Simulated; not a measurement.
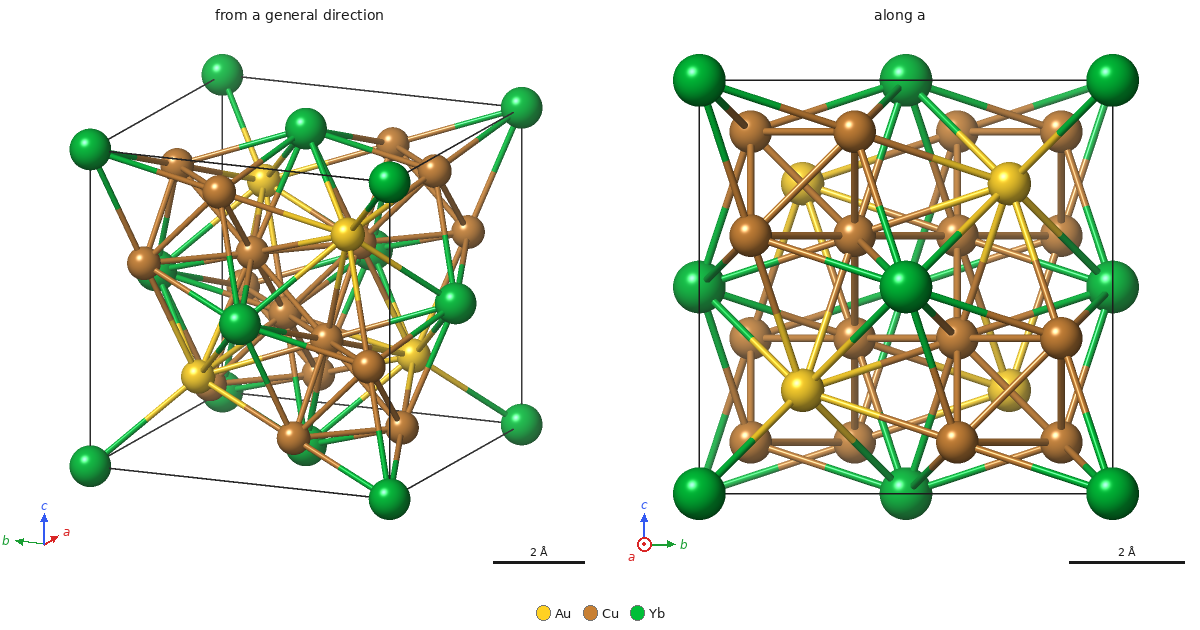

Crystal structure, ball-and-stick style, seen from a general direction and along the a axis. The frame is the conventional unit cell; atoms at its boundary are shown with their periodic copies.

Cell parameters: a = 7.205 Å, b = 7.205 Å, c = 7.205 Å, α = 90.00°, β = 90.00°, γ = 90.00°.

Counted as bonded: Au–Cu up to 3.27 Å, Au–Yb up to 3.42 Å, Cu–Cu up to 2.84 Å, Cu–Yb up to 3.35 Å (cut-off distances).

> Find the formula by counting the atoms in the cell.

YbCu₄Au. The cell holds 4 Yb, 16 Cu, 4 Au, counting shared atoms by their share.

> Which Bravais lattice does it have?

Face-centred cubic.

> What is Cu bonded to?

Each Cu has six Cu, three Au and three Yb (about 2.5 Å to Cu, 3.0 Å to Au, 3.0 Å to Yb).

The structure comes from a structure listed in the Materials Project. The cell was then strained or its atoms displaced on purpose. The atoms were relaxed in a fixed cell with the program, DFT r2SCAN, scalar-relativistic, plane waves, PAW.

At this level of theory the run's own cell isn't at rest (stretched, at -7 GPa), so its distances can differ from those at equilibrium, the more so the softer the solid.

Time and hardware: the r2SCAN relaxation behind this (6 atoms in its input) took 11 s (wall time) on 4 threads of AMD EPYC 9R45 (Zen 5), with a peak memory of 0.89 GiB. Launch command: `dft run input.yaml --threads 4 --pin off --max-ram 7168MiB --backend cpu --events-out ev --progress --plain --runs-dir out`. The host was shared, so the time is rough. The program was a development build.
